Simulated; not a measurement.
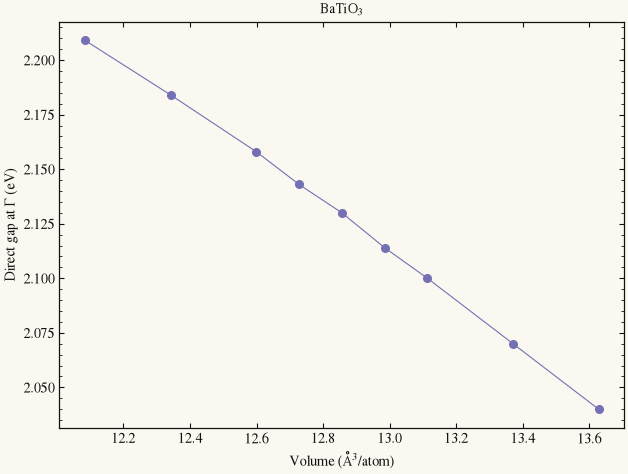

Direct gap at Γ.

System: BaTiO₃, space group P4mm, 5 atoms in the cell. The cell is scaled at fixed shape and fractional positions. At 12.86 Å³/atom, a = 4.000 Å, c = 4.018 Å (tetragonal axes). Method: PBE, all-electron LAPW, no spin polarisation, no spin-orbit coupling, 7×7×7 k mesh, Fermi-Dirac smearing of 0.08 eV.

Question: How does this gap move from 12.08 Å³/atom to 13.63 Å³/atom?

Answer: Γ falls by 0.17 eV.

Question: What is the deformation potential dE/d ln V?

Answer: A straight line against ln V has a slope of −1.4 eV at Γ.

The values:
| volume | Γ (eV) | pressure (GPa) |
| --- | --- | --- |
| 12.08 Å³/atom | 2.21 | 14.9 |
| 12.34 Å³/atom | 2.18 | 10.4 |
| 12.60 Å³/atom | 2.16 | 6.3 |
| 12.73 Å³/atom | 2.14 | 4.4 |
| 12.86 Å³/atom | 2.13 | 2.7 |
| 12.98 Å³/atom | 2.11 | 1.0 |
| 13.11 Å³/atom | 2.10 | −0.6 |
| 13.37 Å³/atom | 2.07 | −3.5 |
| 13.63 Å³/atom | 2.04 | −6.2 |

The smallest gap over all k points computed is 2.07, 2.02, 1.98, 1.95, 1.93, 1.91, 1.89, 1.84 and 1.80 eV in turn; it lies up to 0.24 eV under the lowest value plotted. LDA, GGA and most meta-GGA functionals understate gaps. A mesh with an odd division misses points of the zone boundary, where a smaller gap can lie.

Run times: 9 timed runs behind this (inputs of 5 atoms) took 43 s to 2.1 min of wall time each (median 80 s), on 2 threads of various Arm Neoverse and Intel Xeon processors. Launch command: `dft run input.yaml --threads 2 --pin off --max-ram 6144MiB --backend cpu --events-out ev --progress --plain --runs-dir out`. The hosts were shared, and the program was a development build.
